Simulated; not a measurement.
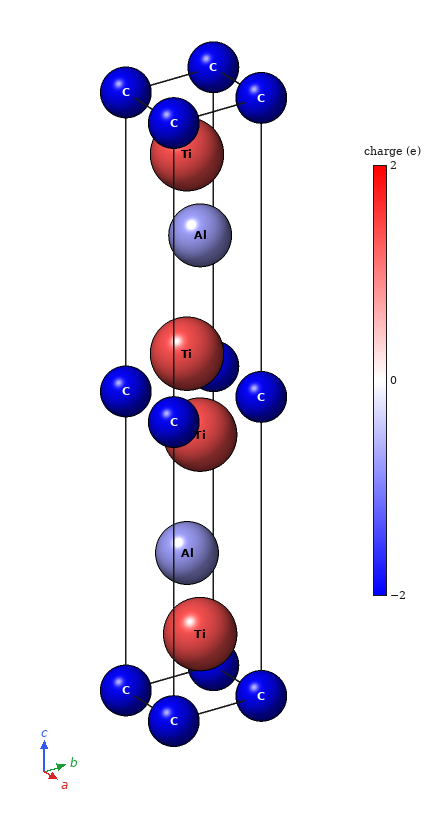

Spheres-only representation of a periodic structure, projected slightly off an axis. The frame is the simulation cell; atoms at its boundary are shown with their periodic copies. The atoms of this Ti2AlC cell are coloured by their Bader charge.

Level of theory and settings: DFT PBE, scalar-relativistic, plane waves, PAW, a 420 eV plane-wave basis, a 12×12×4 grid in reciprocal space, Gaussian smearing of 0.1 eV, no spin polarisation.

Which way does the charge move?

Answer. Most positive: Ti; most negative: C. Charges: about Ti +1.3 e; Al -0.7 e; C -2.0 e.

Its origin is a structure listed in the Materials Project. Earlier steps of the study may have refined or changed the cell and positions. The program was used for an electronic-structure calculation on it.

A run of the PBE single point behind this (8 atoms in its input) took 67 s on 2 threads of Arm Neoverse V1, with a peak memory of 0.73 GiB. The host was shared, and the program was a development build.
